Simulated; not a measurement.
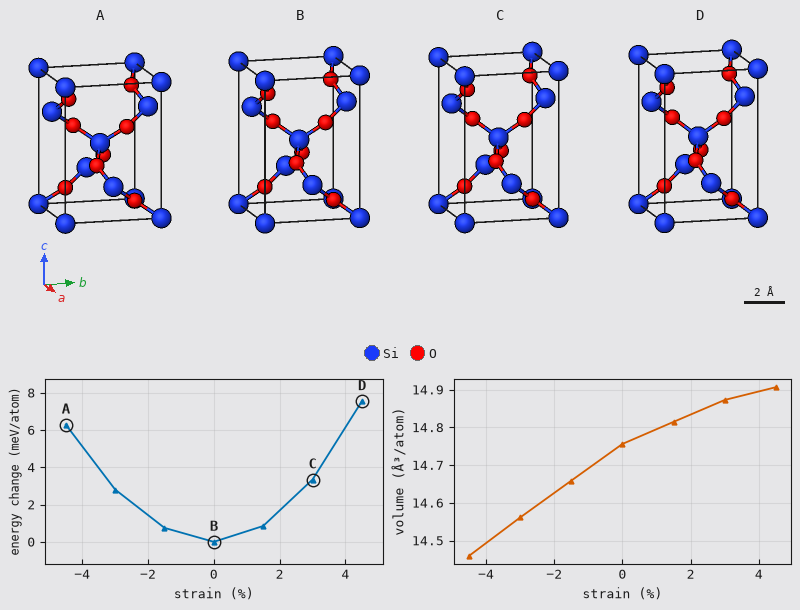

Members of a series of calculations on solid SiO$_{2}$ (set up in I-42d), marked on the first curve. The picture is a ball-and-stick view of the cell of the calculation, seen slightly off an axis.

The calculation used an electronic-structure code, DFT LDA, scalar-relativistic, plane waves, PAW. Set-up: plane-wave cutoff 420 eV; k-point mesh 6 × 6 × 4; occupations gaussian; smearing width 0.02 eV; no spin polarisation.

### Which kind of strain is it, and how does the structure respond?

Uniaxial strain along c; a, b and atoms relaxed. A (strain −4.5 %): energy change 6.3 meV/atom, volume 14.46 Å³ per atom. B (strain 0.0 %): energy change 0.0 meV/atom, volume 14.76 Å³ per atom. C (strain 3.0 %): energy change 3.3 meV/atom, volume 14.87 Å³ per atom. D (strain 4.5 %): energy change 7.5 meV/atom, volume 14.91 Å³ per atom. The rest compares A with D. The drawn cell changes as follows: a = b 4.993 → 4.846 Å (−2.9 %), c 6.961 → 7.617 Å (+9.4 %); the volume changes by +3.1 %. Some distances before and after: O–Si 1.607 → 1.611 Å.

Time and hardware: 7 of the runs behind this (inputs of 12 atoms) took 23 s to 5.5 min of wall time each (median 4.3 min), on one thread of Intel Xeon at 2.5 GHz (Skylake/Cascade Lake) or virtual AMD Turin (Zen 5). The hosts were shared, and the program was a development build.
